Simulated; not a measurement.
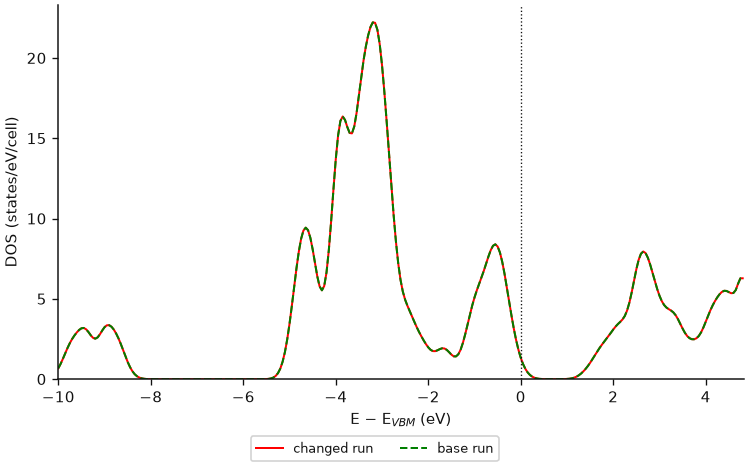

Densities of states of two runs on Rb3Sb2Au3, space group R-3m (No. 166), 8 atoms in the cell, each from its own valence-band top, built from the levels of each run's k mesh with Gaussians 0.4 eV wide, which blur the band edges.

Base run: DFT with r2SCAN, PAW plane waves, no spin polarisation, 4×4×4 k mesh, 500 eV cutoff, Fermi-Dirac smearing of 0.1 eV.

The second run changes basis.ecutwfc from 500 eV to 450 eV and basis.ecutrho_ratio from the default to 8.

**What do the changes do to the electronic structure?**

Almost nothing at this scale: the two curves lie nearly on top of each other. Both runs have a gap of 1.38 eV on their mesh. The free energy rises by 1.3 meV an atom.

On the base run: Spin-orbit coupling is left out, which matters for Au and Sb.

Timing: of two timed runs behind this (inputs of 8 atoms), the shorter took 13 s of wall time and the longer 18 s, on one thread (processor not recorded). The program was a development build.
